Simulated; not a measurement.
Read the following structure.

```xyz
12
Lattice="6.3181 0.0000 0.0000 0.0000 6.3181 0.0000 0.0000 0.0000 6.3181" Properties=species:S:1:pos:R:3 pbc="T T T"
In    1.5795    4.7386    4.7386
In    1.5795    1.5795    4.7386
Au    0.0000    0.0000    0.0000
In    1.5795    1.5795    1.5795
In    1.5795    4.7386    1.5795
Au    0.0000    3.1591    3.1591
In    4.7386    4.7386    1.5795
In    4.7386    1.5795    1.5795
Au    3.1591    0.0000    3.1591
In    4.7386    1.5795    4.7386
In    4.7386    4.7386    4.7386
Au    3.1591    3.1591    0.0000
```

> Characterise the structure given above.

The solid is In2Au. The symmetry is that of Fm-3m (No. 225), on a face-centred cubic lattice. It adopts the structure known as fluorite (CaF₂ type). Cell content 8 In, 4 Au; Z = 4. Each In atom has four Au in a tetrahedral arrangement at 2.74 Å around it. The neighbours of Au are eight In in a cubic arrangement at 2.74 Å. The bonds build a three-dimensional framework.

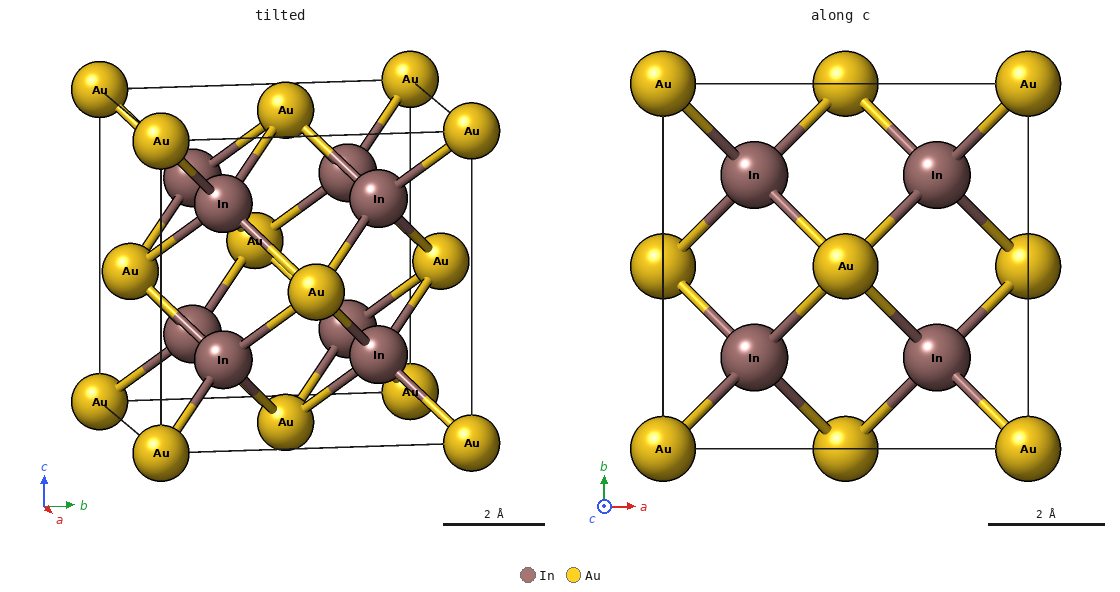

This ball-and-stick model is shown slightly off an axis and along the c axis. The lines enclose the conventional unit cell; boundary atoms appear with their images. Colours: indium brown, gold yellow.

It goes back to a structure as deposited in the Crystallography Open Database. It was relaxed with DFT PBE, scalar-relativistic, plane waves, PAW under a constraint or pressure on the cell, so some stress remains.

At this level of theory the run's own cell isn't at rest (compressed, at 15 GPa), so its distances can differ from those at equilibrium, the more so the softer the solid.

Run time: the run behind this (3 atoms in its input) took 35 s of wall time on one thread (processor not recorded). The program was a development build.
